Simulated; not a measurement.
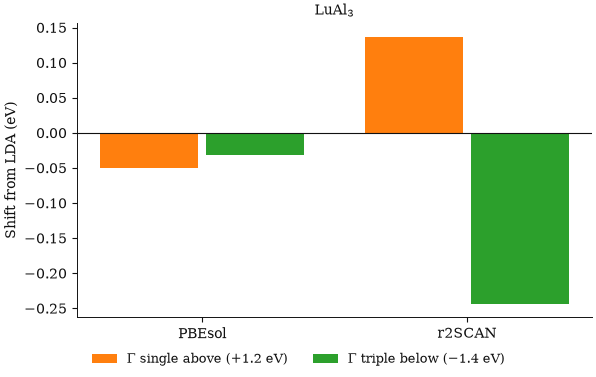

Levels near the Fermi level of LuAl3, space group Pm-3m (No. 221), 4 atoms in the cell (cubic a = 4.169 Å), a metal, by three methods on one cell, as shifts from LDA. Each level is counted from the Fermi level of its run and named by k point, degeneracy (spin aside) and side; the legend gives its LDA energy. The cell is at −4 GPa in LDA.

Q: Which method departs most from LDA, and how?

A: r2SCAN: it moves Γ single above by +0.14 eV and Γ triple below by −0.24 eV. At these levels the other method stays within 0.05 eV of LDA.

| method | Γ single above (eV) | Γ triple below (eV) |
| --- | --- | --- |
| LDA | 1.21 | −1.44 |
| PBEsol | 1.16 | −1.47 |
| r2SCAN | 1.34 | −1.68 |

Settings. LDA: all-electron LAPW, 7×7×7 k mesh, Fermi-Dirac smearing of 0.05 eV. PBEsol: all-electron LAPW, 7×7×7 k mesh, Fermi-Dirac smearing of 0.05 eV. r2SCAN: all-electron LAPW, 7×7×7 k mesh, Fermi-Dirac smearing of 0.05 eV. No run carries moments or holds spin-orbit coupling.

Spin-orbit coupling is left out, which matters for Lu. Semilocal functionals put the filled 4f levels of Lu too high. The cell comes from a database of computed structures, and whether it is the stable form of this composition wasn't checked. The Fermi levels are those of this mesh and smearing.

Wall times with 4 atoms in the input: PBEsol single point, 7.2 s on 2 threads of Arm Neoverse V2; LDA band structure, 9.9 s on 2 threads of Arm Neoverse V1; r2SCAN band structure, 13 s on 2 threads of Arm Neoverse V1. The times give a sense of scale, and aren't a controlled comparison. The hosts were shared with other jobs. The program was a development build.
